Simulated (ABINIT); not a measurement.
**CrPbO$_{3}$: hubbard response calculation (part 1 of 2)**

CrPbO$_{3}$ (Pm-3m, 5 atoms in the cell), computed with Kohn-Sham DFT of a periodic cell, LDA, DFT+U, JTH PAW LDA v2.0 sp, spin-polarised (ABINIT 10.8.3).

The structure derives from a Materials Project entry. The run did not end well.

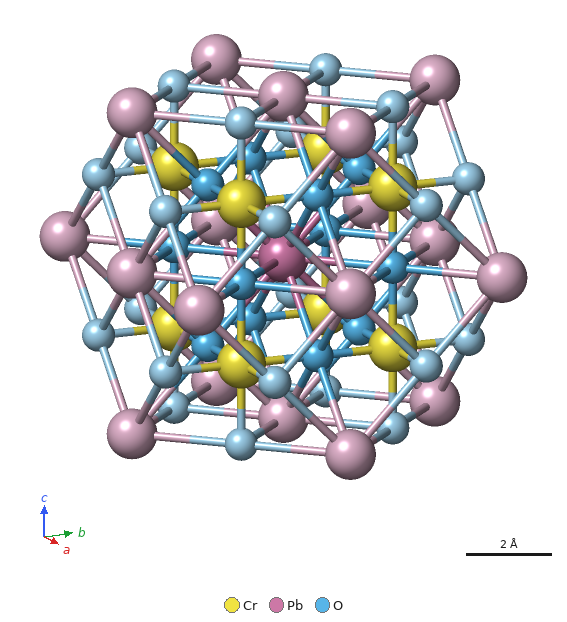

*The structure (ball-and-stick view of the cell of the calculation, seen slightly off an axis; neighbours outside the cell are drawn fainter).*

Input file:
```
pp_dirpath "./"
pseudos "Cr.LDA_PW-JTH.xml, Pb.LDA_PW-JTH_sp.xml, O.LDA_PW-JTH.xml"

acell 3*1.0
rprim
     7.4021649445     0.0000000000     0.0000000000
     0.0000000000     7.4021649445     0.0000000000
     0.0000000000     0.0000000000     7.4021649445
ntypat 3
znucl 24 82 8
natom 5
typat 1 2 3 3 3
xred
            0.0            0.0            0.0
            1/2            1/2            1/2
            1/2            0.0            0.0
            0.0            1/2            0.0
            0.0            0.0            1/2

ecut 517.016339 eV
pawecutdg 38.0

kptopt 2
ngkpt 4 4 4
nshiftk 1
shiftk 0.0 0.0 0.0

ixc 7

nband 23
occopt 3
tsmear 0.05 eV

nsppol 2
spinat
     0.0000000000     0.0000000000     3.0000000000
     0.0000000000     0.0000000000     0.0000000000
     0.0000000000     0.0000000000     0.0000000000
     0.0000000000     0.0000000000     0.0000000000
     0.0000000000     0.0000000000     0.0000000000
nsym 1

usepawu 1
lpawu 2 -1 -1
upawu 0.0 0.0 0.0 eV
jpawu 0.0 0.0 0.0 eV
dmatpuopt 3

nstep 120
tolvrs 1.0e-9

prteig 0
prtebands 0
prtden 0
```

Run on 1 thread of Arm Neoverse V2, 24 GiB of memory available, shared host.

Launched with:
```bash
abinit gs.abi > log 2>&1
```

Output:
```
.Version 10.8.3 of ABINIT
 Symmetries : space group P1 (#  1); Bravais aP (primitive triclinic)
================================================================================
 Values of the parameters that define the memory need of the present run
     intxc =       0    ionmov =       0      iscf =      17    lmnmax =      18
     lnmax =       6     mgfft =      30  mpssoang =       3    mqgrid =    3001
     natom =       5  nloc_mem =       2    nspden =       2   nspinor =       1
    nsppol =       2      nsym =       1    n1xccc =       1    ntypat =       3
    occopt =       3   xclevel =       1
       mpw =        1611          nfft =       27000          nkpt =          36
 PAW method is used; the additional fine FFT grid is defined by:
   mgfftf=        45    nfftf =     91125
================================================================================
================================================================================

--------------------------------------------------------------------------------
------------- Echo of variables that govern the present computation ------------
--------------------------------------------------------------------------------
 -outvars: echo values of preprocessed input variables --------
            acell      1.0000000000E+00  1.0000000000E+00  1.0000000000E+00 Bohr
              amu      5.19961000E+01  2.07200000E+02  1.59994000E+01
        dmatpuopt           3
             ecut      1.90000000E+01 Hartree
              ixc           7
           kptopt           2
         kptrlatt        4    0    0      0    4    0      0    0    4
          kptrlen      2.96086598E+01
            lpawu           2      -1      -1
            natom           5
            nband          23
            ngfft          30      30      30
          ngfftdg          45      45      45
             nkpt          36
           nspden           2
           nsppol           2
            nstep         120
             nsym           1
           ntypat           3
           occopt           3
        pawecutdg      3.80000000E+01 Hartree
           prtden           0
        prtebands           0
           prteig           0
            rprim      7.4021649445E+00  0.0000000000E+00  0.0000000000E+00
                       0.0000000000E+00  7.4021649445E+00  0.0000000000E+00
                       0.0000000000E+00  0.0000000000E+00  7.4021649445E+00
          spgroup           1
           spinat      0.0000000000E+00  0.0000000000E+00  3.0000000000E+00
                       0.0000000000E+00  0.0000000000E+00  0.0000000000E+00
                       0.0000000000E+00  0.0000000000E+00  0.0000000000E+00
                       0.0000000000E+00  0.0000000000E+00  0.0000000000E+00
                       0.0000000000E+00  0.0000000000E+00  0.0000000000E+00
           tolvrs      1.00000000E-09
           tsmear      1.83746611E-03 Hartree
            typat      1  2  3  3  3
          usepawu           1
           useylm           1
           xangst      0.0000000000E+00  0.0000000000E+00  0.0000000000E+00
                       1.9585284987E+00  1.9585284987E+00  1.9585284987E+00
                       1.9585284987E+00  0.0000000000E+00  0.0000000000E+00
                       0.0000000000E+00  1.9585284987E+00  0.0000000000E+00
                       0.0000000000E+00  0.0000000000E+00  1.9585284987E+00
            xcart      0.0000000000E+00  0.0000000000E+00  0.0000000000E+00
                       3.7010824722E+00  3.7010824722E+00  3.7010824722E+00
                       3.7010824722E+00  0.0000000000E+00  0.0000000000E+00
                       0.0000000000E+00  3.7010824722E+00  0.0000000000E+00
                       0.0000000000E+00  0.0000000000E+00  3.7010824722E+00
             xred      0.0000000000E+00  0.0000000000E+00  0.0000000000E+00
                       5.0000000000E-01  5.0000000000E-01  5.0000000000E-01
                       5.0000000000E-01  0.0000000000E+00  0.0000000000E+00
                       0.0000000000E+00  5.0000000000E-01  0.0000000000E+00
                       0.0000000000E+00  0.0000000000E+00  5.0000000000E-01
            znucl       24.00000   82.00000    8.00000

================================================================================

 chkinp: Checking input parameters for consistency.

================================================================================
== DATASET  1 ==================================================================

--- !DatasetInfo
iteration_state: {dtset: 1, }
dimensions: {natom: 5, nkpt: 36, mband: 23, nsppol: 2, nspinor: 1, nspden: 2, mpw: 1611, }
cutoff_energies: {ecut:  19.0, pawecutdg:  38.0, }
electrons: {nelect:   3.60000000E+01, charge:   0.00000000E+00, occopt:   3.00000000E+00, tsmear:   1.83746611E-03, }
meta: {optdriver: 0, ionmov: 0, optcell: 0, iscf: 17, paral_kgb: 0, }
...

 Exchange-correlation functional for the present dataset will be:
  LDA: Perdew-Wang 92 LSD fit to Ceperley-Alder data - ixc=7
  J.P.Perdew and Y.Wang, PRB 45, 13244 (1992)

 Real(R)+Recip(G) space primitive vectors, cartesian coordinates (Bohr,Bohr^-1):
 R(1)=  7.4021649  0.0000000  0.0000000  G(1)=  0.1350956  0.0000000  0.0000000
 R(2)=  0.0000000  7.4021649  0.0000000  G(2)=  0.0000000  0.1350956  0.0000000
 R(3)=  0.0000000  0.0000000  7.4021649  G(3)=  0.0000000  0.0000000  0.1350956
 Unit cell volume ucvol=  4.0557976E+02 bohr^3
 Angles (23,13,12)=  9.00000000E+01  9.00000000E+01  9.00000000E+01 degrees

 Coarse grid specifications (used for wave-functions):

 getcut: wavevector=  0.0000  0.0000  0.0000  ngfft=  30  30  30
         ecut(hartree)=     19.000   => boxcut(ratio)=   2.06548

 Fine grid specifications (used for densities):

 getcut: wavevector=  0.0000  0.0000  0.0000  ngfft=  45  45  45
         ecut(hartree)=     38.000   => boxcut(ratio)=   2.14209

--- Pseudopotential description ------------------------------------------------
- pspini: atom type   1  psp file is ./Cr.LDA_PW-JTH.xml
 Pseudopotential format is: paw10
 basis_size (lnmax)=  6 (lmn_size= 18), orbitals=   0   0   1   1   2   2
 Spheres core radius: rc_sph= 2.10817612
 Shapefunction is SIN type: shapef(r)=[sin(pi*r/rshp)/(pi*r/rshp)]**2
 Radius for shape functions =  1.80035846
 Compensation charge density is not taken into account in XC energy/potential

- pspini: atom type   2  psp file is ./Pb.LDA_PW-JTH_sp.xml
 Pseudopotential format is: paw10
 basis_size (lnmax)=  5 (lmn_size= 13), orbitals=   0   0   1   1   2
 Spheres core radius: rc_sph= 2.91365156
 Shapefunction is SIN type: shapef(r)=[sin(pi*r/rshp)/(pi*r/rshp)]**2
 Radius for shape functions =  2.21205640
 Compensation charge density is not taken into account in XC energy/potential

- pspini: atom type   3  psp file is ./O.LDA_PW-JTH.xml
 Pseudopotential format is: paw10
 basis_size (lnmax)=  4 (lmn_size=  8), orbitals=   0   0   1   1
 Spheres core radius: rc_sph= 1.41465230
 Shapefunction is SIN type: shapef(r)=[sin(pi*r/rshp)/(pi*r/rshp)]**2
 Radius for shape functions =  1.20231231
 Compensation charge density is not taken into account in XC energy/potential

   2.88250833E+03                                ecore*ucvol(ha*bohr**3)
--------------------------------------------------------------------------------

 ******************************************
 DFT+U Method used: FLL
 ******************************************

================================================================================

--- !BeginCycle
iteration_state: {dtset: 1, }
solver: {iscf: 17, nstep: 120, nline: 4, wfoptalg: 10, }
tolerances: {tolvrs: 1.00E-09, }
...

     iter   Etot(hartree)      deltaE(h)  residm     nres2   difmagsph maxmagsph
 ETOT  1  -136.36150025726    -1.364E+02 7.458E+00 1.918E+02 4.752E-01 4.752E-01
 ETOT  2  -141.48956189655    -5.128E+00 4.493E-01 1.170E+03 3.163E-01 1.589E-01
 ETOT  3  -140.02053331194     1.469E+00 1.911E-01 1.123E+02 1.339E+00 1.498E+00
 ETOT  4  -139.80898433425     2.115E-01 5.680E-02 1.201E+01 2.198E-02 1.520E+00
 ETOT  5  -139.79463860071     1.435E-02 4.871E-02 6.786E+00 3.951E-02 1.480E+00
 ETOT  6  -139.78425211246     1.039E-02 1.409E-02 1.025E+00 1.691E-02 1.485E+00
 ETOT  7  -139.78201038922     2.242E-03 1.352E-02 2.784E-01 1.980E-02 1.504E+00
 ETOT  8  -139.78212818630    -1.178E-04 2.971E-03 1.229E-01 6.249E-03 1.510E+00
 ETOT  9  -139.78210733384     2.085E-05 3.434E-03 5.859E-02 5.552E-03 1.516E+00
 ETOT 10  -139.78205746919     4.986E-05 2.442E-03 2.757E-03 7.746E-03 1.524E+00
[... 100 further cycles ...]
 ETOT  111  -139.78206567832    -1.301E-06 7.949E-07 5.152E-06 3.353E-02 1.579E+00
 ETOT  112  -139.78206561844     5.988E-08 8.385E-08 3.917E-06 7.687E-03 1.571E+00
 ETOT  113  -139.78206625730    -6.389E-07 5.181E-07 1.148E-05 2.397E-02 1.595E+00
 ETOT  114  -139.78206517274     1.085E-06 8.350E-07 1.187E-05 3.598E-02 1.559E+00
 ETOT  115  -139.78206542401    -2.513E-07 1.078E-07 6.637E-06 4.821E-03 1.564E+00
 ETOT  116  -139.78206428856     1.135E-06 3.343E-07 4.700E-05 1.915E-02 1.545E+00
 ETOT  117  -139.78206436306    -7.451E-08 1.178E-07 4.952E-05 1.226E-04 1.545E+00
 ETOT  118  -139.78206517449    -8.114E-07 1.371E-07 1.349E-05 1.278E-02 1.558E+00
 ETOT  119  -139.78206510070     7.379E-08 1.561E-08 1.399E-05 2.053E-03 1.556E+00
 ETOT  120  -139.78206495337     1.473E-07 1.239E-08 2.011E-05 2.764E-03 1.553E+00

 Cartesian components of stress tensor (hartree/bohr^3)
  sigma(1 1)=  6.40218649E-04  sigma(3 2)=  8.46483852E-11
  sigma(2 2)=  6.40209796E-04  sigma(3 1)= -3.51871792E-12
  sigma(3 3)=  6.40205822E-04  sigma(2 1)=  3.91917849E-11

 scprqt:  WARNING -
  nstep=  120 was not enough SCF cycles to converge;
  density residual=  2.011E-05 exceeds tolvrs=  1.000E-09
```
